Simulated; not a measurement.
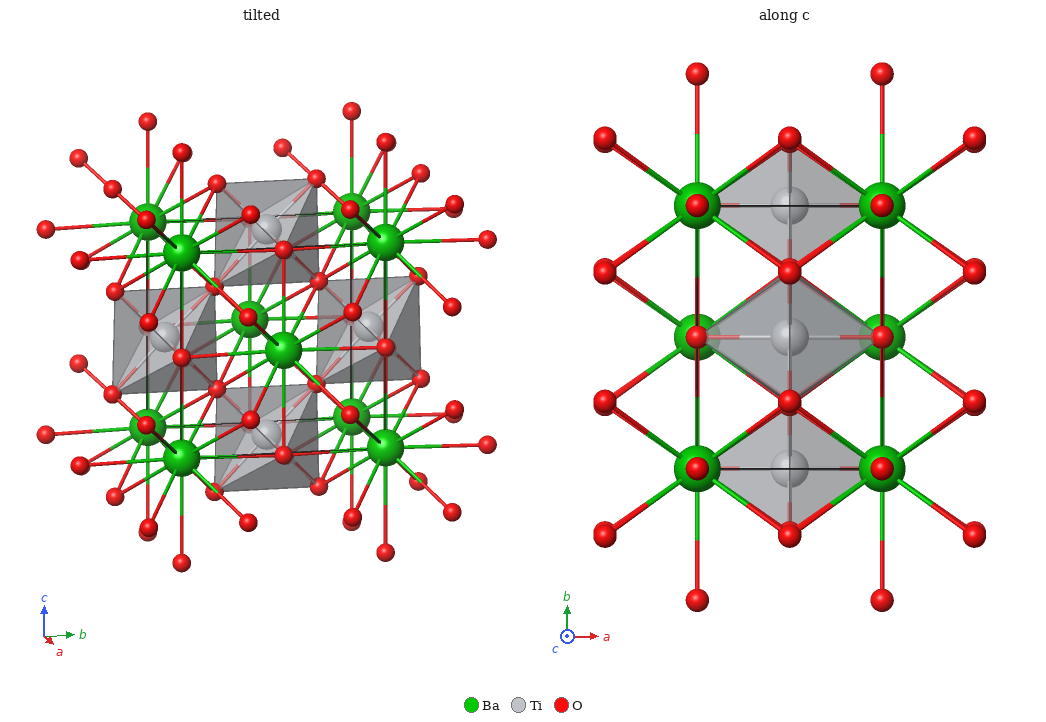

Polyhedral representation of a periodic structure, projected slightly off an axis and along the c axis. Thin lines show the conventional unit cell, with boundary atoms drawn in all their periodic places. Some atoms of the next cells are drawn as well.

State composition, symmetry and coordination.

- The solid is BaTiO3.
- The lattice is base-centred orthorhombic and the space group Amm2 (No. 38).
- Counting shared atoms by their share gives 2 Ba, 2 Ti, 6 O, or 10 atoms.
- The polyhedra are TiO6 octahedra; they share corners.
- The coordination shell of Ba holds twelve O in a cuboctahedral arrangement. Each Ti is bonded to six O in a distorted octahedral arrangement. O sits among four Ba and two Ti in a distorted octahedral arrangement.
- The bonds build a three-dimensional framework.

The structure comes from a structure as deposited in the Crystallography Open Database. Earlier steps of the study may have refined or changed the cell and positions. The program was used for an electronic-structure calculation on it.

At this level of theory the cell isn't at rest (force components up to 0.6 eV/Å), so its distances can differ from those at equilibrium, the more so the softer the solid.

Time and hardware: the run behind this (5 atoms in its input) took 10 s (wall time) on 4 threads of Arm Neoverse V1, with a peak memory of 0.81 GiB. Command: `dft run input.yaml --threads 4 --pin off --max-ram 10240MiB --backend cpu --events-out ev --progress --plain --runs-dir out`. The host was shared, so the time is rough. The program was a development build.
